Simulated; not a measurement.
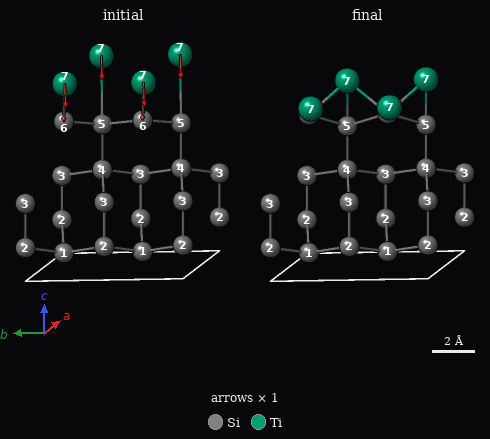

The structure of a slab of composition TiSi$_{6}$ (cut from the Fd-3m phase) before (left) and after (right) a constrained relaxation, at one scale. The red arrows give the displacements, at their true length.

The picture is a ball-and-stick view of the 1 × 2 repeat of the cell, outlined in the plane, without the vacuum, seen from a free direction.

Case: Ti put at a bridge Si-Si site. The slab is the (1 1 1) face of Si with Ti on it. 3 atoms are held fixed.

Computed with DFT PBEsol, scalar-relativistic, plane waves, PAW. (plane-wave cutoff 420 eV; k-point mesh 9 × 9 × 1; occupations gaussian; smearing width 0.05 eV; collinear spin; dipole correction; atoms relaxed in a fixed cell; force threshold 0.03 eV/Å; at most 70 steps)

Summarise the run.

Answer. The largest move is that of Ti7, 1.39 Å at 53° to the normal (−c side). By element the largest moves are Ti 1.39 Å, Si 0.35 Å. The cell stays as it was. Some distances before and after: Si6–Ti7 3.842 → 2.568 Å, Si5–Ti7 3.343 → 2.405 Å, Si5–Si6 2.318 → 2.481 Å, Si6–Ti7 (another image) 2.717 → 2.569 Å. New near contacts form: Si6–Ti7 (3.84 → 2.57 Å). Bond angles that change, for instance: Si5–Si6–Ti7 82.8° → 56.9°, Si6–Si5–Ti7 83.4° → 63.4°, Si4–Si5–Ti7 160.6° → 179.8°. The energy falls by 1.507 eV per cell of the calculation in 9 geometry steps. Largest force component left free by the constraints: 1.3 eV/Å at the start, 0.013 eV/Å at the end. The program noted that the starting moments weren't kept. The run may lie on a higher electronic state than the lowest, so the end point isn't shown to be the ground-state structure. The run took 6.2 min on 1 thread of Intel(R) Xeon(R) 6975P-C (Granite Rapids) (shared host), peak memory 0.86 GiB.

Limits of the set-up: the periodic images lie only 3.8 Å apart, so the values are limited by the cell's size.
